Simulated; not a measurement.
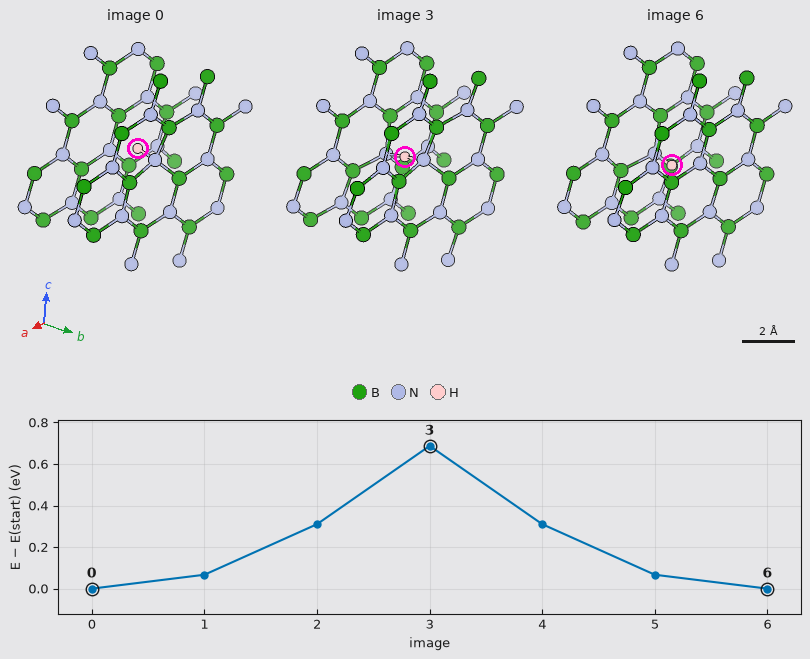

NEB run on a defect cell of composition B12HN12 (cell charge +1) (25 atoms in the cell). Images are numbered from 0 (start) to 6 (end). Style: ball-and-stick. Shown: the atoms within 4.9 Å of the middle of the path, slightly off an axis. The moving atom is ringed, with any periodic copies. Bonds to atoms that aren't drawn are left out.

Computed with DFT PBE+D3(BJ), scalar-relativistic, plane waves, PAW. Run with plane-wave cutoff 420 eV; k-point mesh 2 × 2 × 2; Gaussian smearing 0.02 eV; 5 movable images; climbing image.

**Read off the barrier and say what moves.**

The barrier is about 0.69 eV in both directions, with image 3 at the top; the ends have the same energy. The H atom travels furthest, 1.40 Å from end to end, along [−3 −1 −2], on a straight line. At the highest image its nearest neighbour (N) is 1.40 Å away, against 1.05 Å at the start, and the surrounding atoms stand up to 0.25 Å off the mean of their end positions. Breaking: H–N (1.05 → 2.35 Å). Forming: H–N (2.35 → 1.05 Å). The band is converged.

Limits of the set-up: the periodic images lie only 6.6 Å apart, so the values are limited by the cell's size; the cell is charged, on a uniform background, and energies carry no finite-size correction.

Timing: a run of the PBE+D3(BJ) path search behind this (25 atoms in its input) needed 77 s of wall time on 4 threads of Arm Neoverse V2, with a peak memory of 1 GiB. Command: `dft run input.yaml --threads 4 --pin off --max-ram 8192MiB --backend cpu --events-out ev --progress --plain --runs-dir out`. The host was shared, so the time is rough. The program was a development build.
